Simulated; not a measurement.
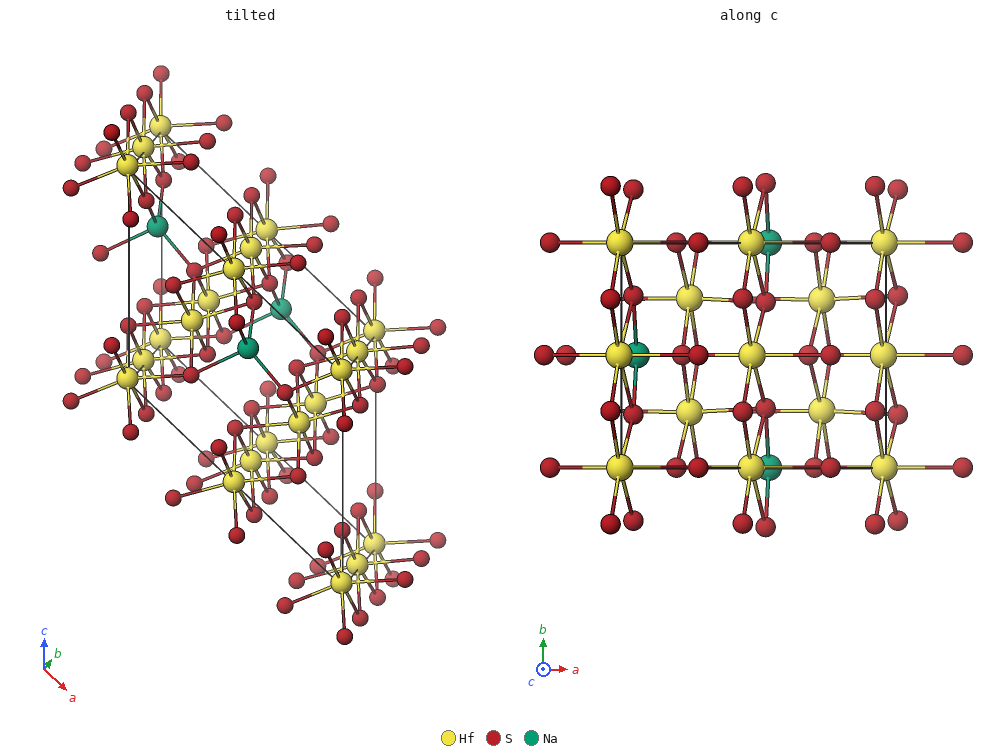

The image is a ball-and-stick drawing of a crystal, viewed slightly off an axis and along the c axis. One conventional unit cell is framed, with atoms on its boundary repeated. A few atoms beyond the faces are included. Cell: a = 11.541 Å, b = 7.212 Å, c = 8.503 Å, α = 90.00°, β = 132.74°, γ = 90.00°.

The formula is NaHf4S8. It belongs to space group Cm (No. 8) and has a base-centred monoclinic lattice. It has 26 atoms to the cell (2 Na, 8 Hf, 16 S). The neighbours of Hf are six S in a distorted octahedral arrangement at about 2.4 to 2.6 Å. Each Na atom is coordinated by four S in a distorted tetrahedral arrangement at about 2.3 to 2.5 Å. Some metal-metal contacts may not be counted. With all contacts inside bonding distance counted, the coordination numbers are S 3 to 4 (mean 3.5). Some metal-metal contacts may not be counted. With all bonds counted the structure is a three-dimensional framework. Leaving out the bonds to Na, what remains is HfS2 layers parallel to (20-1).

Provenance: a structure listed in the Materials Project, repeated into a supercell with a point defect put in. Later steps of the study changed the cell or its atoms. A calculation with the program used it as input.

Run time: a run of the PBE+D3(BJ) path search behind this (13 atoms in its input) took 7.6 min on 4 threads of Intel Xeon 6975P-C (Granite Rapids), with a peak memory of 2.2 GiB. Command: `dft run input.yaml --threads 4 --pin off --max-ram 10240MiB --backend cpu --events-out ev --progress --plain --runs-dir out`. The host was shared with other jobs. The program was a development build.
